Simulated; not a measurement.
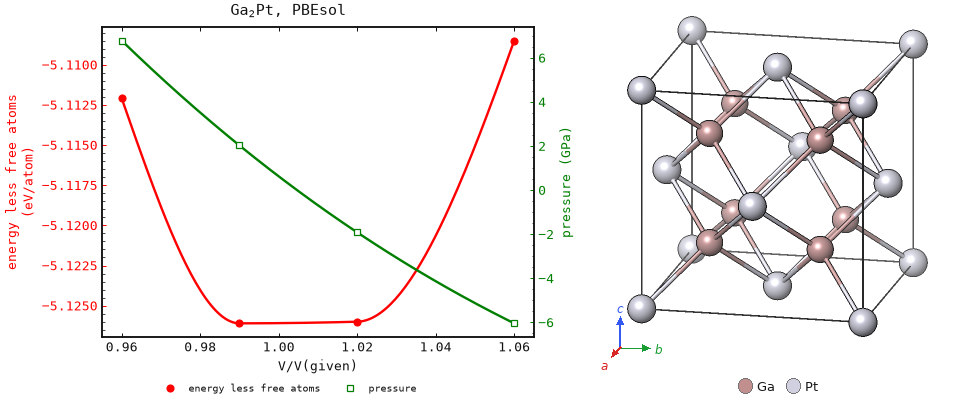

How it was computed, with an electronic-structure code: periodic Kohn-Sham DFT of a crystal at fixed atoms, scaled to the stated factor times the given cell; pressure positive in compression, energy less spherical unpolarised free atoms. Level: PBEsol.

- method: all-electron LAPW
- relativity: scalar
- k mesh: 12×12×12
- occupations: Fermi–Dirac
- smearing width: 0.05 eV
- basis error target: 1 (meV/atom)
- nucleus: Gaussian

Cell as given: a = 4.180 Å, b = 4.180 Å, c = 4.180 Å, α = 60.00°, β = 60.00°, γ = 60.00°; 3 atoms.

Energy less free atoms and pressure against V/V(given) for Ga₂Pt, space group Fm-3m (No. 225). The conventional cell is drawn beside the plot.

V(given) is 17.21 Å³/atom.

The energy less free atoms is −5.1121 eV/atom at V/V(given) 0.96 and −5.1085 eV/atom at 1.06; the lowest computed point is at V/V(given) 0.99 (−5.1261 eV/atom). The pressure falls from 6.8 GPa at V/V(given) 0.96 to −6.0 GPa at 1.06, and changes sign near 1.01.

Note: no spin-orbit coupling on heavy atoms.

Timing: 4 timed runs behind this (inputs of 3 atoms) needed 89 s to 1.8 min of wall time each, on one thread of Intel Xeon Platinum 8488C (Sapphire Rapids). The hosts were shared, and the program was a development build.
